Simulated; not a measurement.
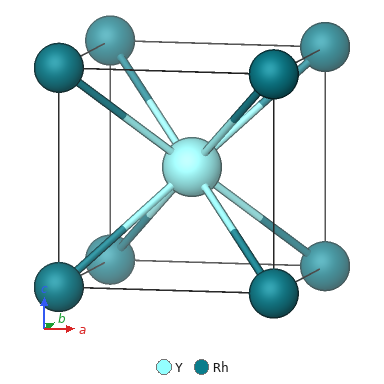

System: YRh, space group Pm-3m (No. 221). The picture shows the cell.

Starting cell:
```
CELL_PARAMETERS angstrom
3.40700 0.00000 0.00000
0.00000 3.40700 0.00000
0.00000 0.00000 3.40700
ATOMIC_POSITIONS crystal
Y 0.50000 0.50000 0.50000
Rh 0.00000 0.00000 0.00000
```

Method: one atom of a crystal moved over a plane, all else fixed, by plane-wave density functional theory with PAW datasets, free energies less that of the undisturbed cell. Level: r2SCAN, no spin polarisation.

wave cutoff 500 eV; k mesh 14×14×14; occupations Gaussian; smearing width 0.15 eV; k shift (0, 0, 0) (mesh steps); start as given; moved atom 1; direction 1 (0.7071, 0.7071, 0) (Cartesian unit vector); direction 2 (0, 0, 1) (Cartesian unit vector).

Predict the map of the energy change over displacement d2 and displacement d1. The grid: displacement d2 −0.2, −0.1, 0, 0.1, 0.2 Å; displacement d1 −0.2, −0.1, 0, 0.1, 0.2 Å.

At the origin the energy is lower than all eight neighbouring grid points, so a minimum lies at or close to the given structure. The energy change is least, 0.0000 eV/cell, at displacement d2 of 0 Å and displacement d1 of 0 Å, and largest, 0.1614 eV/cell, at displacement d2 of −0.2 Å and displacement d1 of −0.2 Å (and at equivalent points).

Energy change (eV/cell); rows displacement d1 (Å), columns displacement d2 (Å):
```json
{"": "-0.2", "-0.2": "0.1614", "-0.1": "0.0989", "0": "0.0781", "0.1": "0.0989", "0.2": "0.1614"}
{"": "-0.1", "-0.2": "0.0974", "-0.1": "0.0387", "0": "0.0192", "0.1": "0.0387", "0.2": "0.0974"}
{"": "0", "-0.2": "0.0766", "-0.1": "0.0191", "0": "0.0000", "0.1": "0.0191", "0.2": "0.0766"}
{"": "0.1", "-0.2": "0.0974", "-0.1": "0.0387", "0": "0.0192", "0.1": "0.0387", "0.2": "0.0974"}
{"": "0.2", "-0.2": "0.1614", "-0.1": "0.0989", "0": "0.0781", "0.1": "0.0989", "0.2": "0.1614"}
```

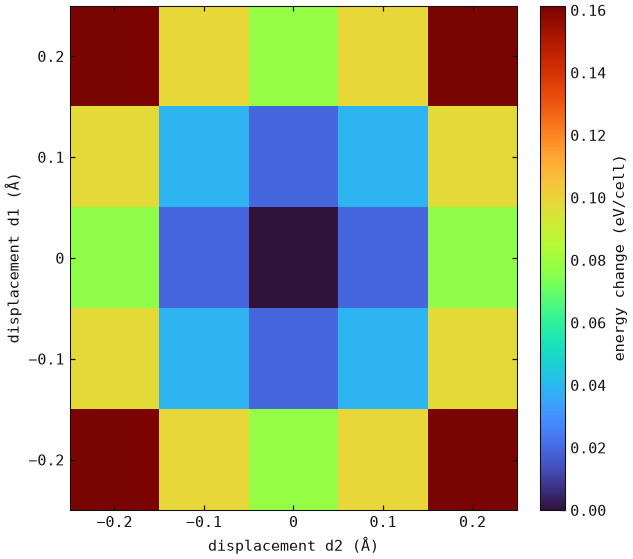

Note: reference crystal is not relaxed.

Timing: 9 of the runs behind this (r2SCAN single point; inputs of 2 atoms) took 15 s to 3.4 min of wall time each (median 89 s), on one thread of Arm Neoverse V1. Launch command: `dft run input.yaml --threads 1 --pin off --max-ram 2560MiB --backend cpu --events-out ev --progress --plain --runs-dir out`. The hosts were shared, and the program was a development build.
